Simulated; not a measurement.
# Energy of AlN along a shift of atoms along one path

System: AlN (R3m, 2 atoms in the cell).
Method: DFT PBE, scalar-relativistic, plane waves, PAW, no spin polarisation.

The 8 runs differ only in the geometry, by a shift of atoms along one path in a fixed cell. The shift s is measured from run 5: Al1 moves along the Cartesian direction (−0.58, −0.58, −0.58). The structure derives from a Materials Project entry.

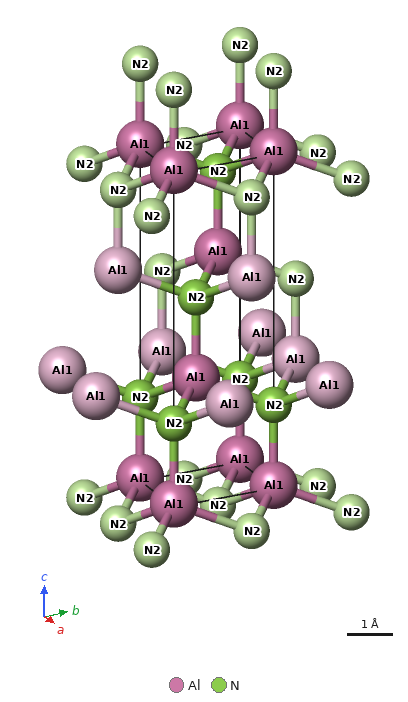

Figure 1. The structure of run 5 (ball-and-stick view of the cell 3 times as large as that of the calculation, set on its symmetry axes, seen slightly off an axis; neighbours outside the cell are drawn fainter; atoms are numbered from 1 in the order of the input). An atom can appear more than once, as a periodic image.

### Input of run 5
```yaml
crystal:
  lattice:
    - [0.0, 2.1839935596, 2.1839935596]
    - [2.1839935596, 0.0, 2.1839935596]
    - [2.1839935596, 2.1839935596, 0.0]
  atoms:
    - { symbol: Al, position: [-0.0099133237, -0.0099133237, -0.0099133237] }
    - { symbol: "N", position: [0.75, 0.75, 0.75] }
basis:
  ecutwfc: 420
kpoints:
  mp_grid: { grid: [10, 10, 10] }
hamiltonian:
  xc: pbe
scf:
  occupations: { method: gaussian, width: 0.05 }
output:
  forces: true
  stress: true
  eigenvalues: true
```

Command:
```bash
dft run input.yaml --threads 1 --pin off --max-ram 2560MiB --backend cpu --events-out ev --progress --plain --runs-dir out
```

Lattice vectors (Å) and fractional positions of run 5:
```
   0.000000    2.183994    2.183994
   2.183994    0.000000    2.183994
   2.183994    2.183994    0.000000
Al -0.009913 -0.009913 -0.009913
N   0.750000  0.750000  0.750000
```

Run 7 differs from it as follows:
```diff
-    - { symbol: Al, position: [-0.0099133237, -0.0099133237, -0.0099133237] }
+    - { symbol: Al, position: [-0.0297399711, -0.0297399711, -0.0297399711] }
```

### Results, with one run withheld

| run | shift s of Al1 (Å) | free energy per atom, from the lowest run given (meV) | pressure (GPa) | gap on the mesh (eV) | force along the path (eV/Å) |
| --- | --- | --- | --- | --- | --- |
| 1 | −0.3750 | 182.92 | 11.48 | 2.48 | 1.991 |
| 2 | −0.3000 | 110.22 | 9.15 | 2.68 | 1.855 |
| 3 | −0.2250 | 46.37 | 7.04 | 2.88 | 1.512 |
| 4 | −0.1500 | 0.00 | 5.48 | 3.10 | 0.914 |
| 5 | 0.0000 | 4.99 | 5.64 | 3.21 | −1.314 |
| 6 | 0.0750 | 86.81 | 8.37 | 3.11 | −3.149 |
| 7 | 0.1500 | ? | ? | ? | ? |
| 8 | 0.1875 | 370.80 | 17.58 | 3.00 | −7.275 |

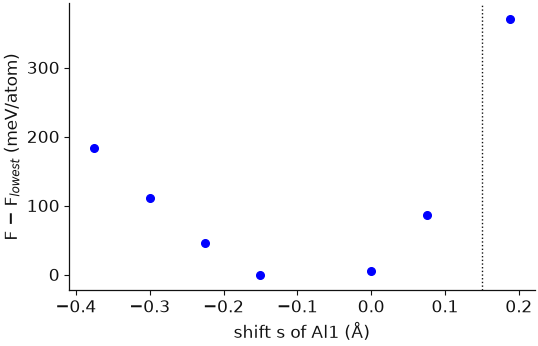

Figure 2. Free energy per atom of the runs given; the dotted line marks run 7.

Fit the runs given and predict run 7.

A cubic polynomial in the coordinate, fitted to the 7 runs given, misses them by at most 3.81 meV per atom. With x = s + 0.1125, it reads F = −18.049 − 271.9 x + 3420.8 x² + 5974.9 x³ (meV per atom). At run 7 it gives 254.37 meV per atom, and the run itself gives 249.77. The slope of the fit gives a force −dF/ds of −5.518 eV/Å along the path (summed over the atoms that move), and the printed forces give −5.676 eV/Å. The fit has its minimum at s = −0.0762 Å. The gap on the mesh lies between 2.48 eV (run 1) and 3.21 eV (run 5); run 7 has 3.03 eV. These are gaps of this functional on this mesh, which can miss the band edges; they aren't the measured gap.

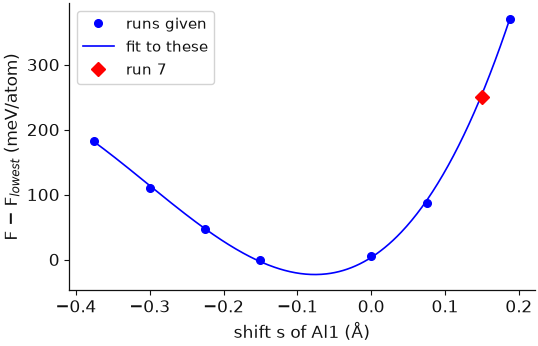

Figure 3. The fit and the withheld run.

### Output, shortened to warnings, some set-up lines, iterations and results (run 7)
```
Basis set: ecut = 420 eV, 411 PW (Γ), exchange–correlation on 48×48×48 points (8 copies of the dense FFT grid, shifted against one another)
Symmetry: 6 space group operations
k-points: 116 of 1000 (time reversal used)
Initial density: superposition of atomic densities (neutral atoms: chi_scale 0, normalization atom), corrected by the library's trained network
[...]
SCF iter   1: F=—  HF=-923.667175 eV  |F-HF|=—  |Δ(HF+E_count)|=         —  Δρ=1.21e-3  dr2=1.58e-4  ethr=1.77e-3  ⟨swp⟩=4.9  Hψ=6829  notcnv=0
SCF iter   2: F=—  HF=-923.667405 eV  |F-HF|=—  |Δ(HF+E_count)|=   2.31e-4  Δρ=5.55e-4  dr2=3.43e-5  ethr=1.98e-6  ⟨swp⟩=2.0  Hψ=2121  notcnv=0
SCF iter   3: F=—  HF=-923.667449 eV  |F-HF|=—  |Δ(HF+E_count)|=   4.38e-5  Δρ=2.99e-4  dr2=1.54e-5  ethr=4.29e-7  ⟨swp⟩=2.1  Hψ=1333  notcnv=0
SCF iter   4: F=—  HF=-923.667446 eV  |F-HF|=—  |Δ(HF+E_count)|=   3.04e-6  Δρ=4.32e-5  dr2=1.96e-7  ethr=1.92e-7  ⟨swp⟩=2.5  Hψ=1334  notcnv=0
SCF iter   5: F=-923.667446 eV  HF=-923.667446 eV  |F-HF|=3.50e-8  |Δ(HF+E_count)|=   1.19e-7  Δρ=1.37e-5  dr2=1.38e-8  ethr=2.45e-9  ⟨swp⟩=2.3  Hψ=1425  notcnv=0
SCF iter   6: F=-923.667446 eV  HF=-923.667446 eV  |F-HF|=5.73e-10  |Δ(HF+E_count)|=   3.74e-8  Δρ=1.93e-6  dr2=2.49e-10  ethr=1.73e-10  ⟨swp⟩=1.6  Hψ=2849  notcnv=0
SCF 1 converged in 6 iterations: F = -923.667446 eV  dr2 = 2.49e-10
SCF converged after 6 iterations
Free energy (F): -923.667446 eV
Harris-Foulkes:  -923.667446 eV  (|F-HF|=5.73e-10)
Internal energy: -923.667446 eV  (E = F + TS)
E sigma→0 (E₀):  -923.667446 eV
Fermi energy:    8.759658 eV
--- Per-component energies (eV) ---
  E_band       = 15.243300
  E_kinetic    = 160.339432
  E_local      = -225.685661  (includes V_loc(G=0)·N_el)
  E_nonlocal   = 56.135845
  E_hartree    = 78.072758
  E_xc         = -101.979515
  E_vxc        = -108.115063  (∫ρ·V_xc dr)
  E_paw        = -595.469352  (= ΣΔE_a)
  E_vpaw       = -23.576874  (= ΣTr[D̂ρ^β])
  E_aug_tail   = 0.000097  (compensation charges beyond the density's cutoff)
  E_ewald      = -295.081048
  E_smearing   = -0.000000  (= −TS)
  E_closure    = 0.000000  (closes the sum)
  Σ components = -923.667446   (vs F -923.667446, Δ=0.00e0)
--- Forces (eV/Å), atoms counted from 1 ---
  atom   1  Al     3.27724988     3.27724988     3.27724988
  atom   2  N     -3.27725709    -3.27725709    -3.27725709
  max |Σ_I F_I| component: 7.21e-6 eV/Å
--- Stress (GPa, compression-positive) ---
       13.691024      16.346308      16.346308
       16.346308      13.691024      16.346308
       16.346308      16.346308      13.691024
  P = ⅓ Tr σ = 13.6910 GPa (136.910 kbar)
```

Cost: 8 timed runs behind this (PBE single point; inputs of 2 atoms) took 1 to 1.1 s of wall time each (median 1 s), on one thread of Intel Xeon 6975P-C (Granite Rapids). The hosts were shared, so the times are rough. The program was a development build.
